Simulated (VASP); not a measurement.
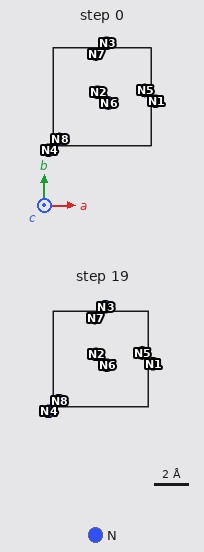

The structure of crystalline N (set up in P2_13) before (top) and after (bottom) a relaxation, at one scale.

The picture is a ball-and-stick view of the cell of the calculation, seen along the c axis.

The run lets cell and atoms move.

Computed with Kohn-Sham DFT of a periodic cell, r2SCAN, VASP PAW PBE potentials, recommended in VASP 6.6.1.

Input
```
SYSTEM = N
PREC = Accurate ; ENCUT = 600
EDIFF = 1E-6 ; ISMEAR = 0
SIGMA = 0.02 ; LREAL = .FALSE.
LASPH = .TRUE. ; NELM = 100
ALGO = Normal ; ISIF = 3
LWAVE = .FALSE. ; LCHARG = .FALSE.
METAGGA = R2SCAN ; LMIXTAU = .TRUE.
IBRION = 2 ; NSW = 40
EDIFFG = -0.01 ; KPAR = 4
```

Command:
```bash
cat potpaw_PBE.64/N/POTCAR > POTCAR
mpirun -np 4 vasp_std > vasp.out
```

**Describe what moved and what it gained.**

The largest moves relative to the cell, 0.028 Å, are those of N1, N2, N3 and N4. N4 goes along [−1 −1 −1]. The drawn cell changes as follows: a = b = c 5.815 → 5.656 Å (−2.7 %); the volume changes by −8.0 %. The space group stays P2_13 (No. 198). Over 19 geometry steps the energy falls by 9.5 meV per cell of the calculation. The largest force component goes from 0.044 to 0.0057 eV/Å. The pressure goes from −0.07 to −0.01 GPa. At step 1 the optimiser overshot: the energy rose above the start, and later steps came back.

Limits of the set-up: without a dispersion correction the spacing of layers or molecules that only dispersion holds together is unreliable.

The r2SCAN cell relaxation behind this (8 atoms in its input) took 22 min on 4 MPI ranks of Intel Xeon Platinum 8259CL (Skylake/Cascade Lake). The host was shared with other jobs, which can slow a run.
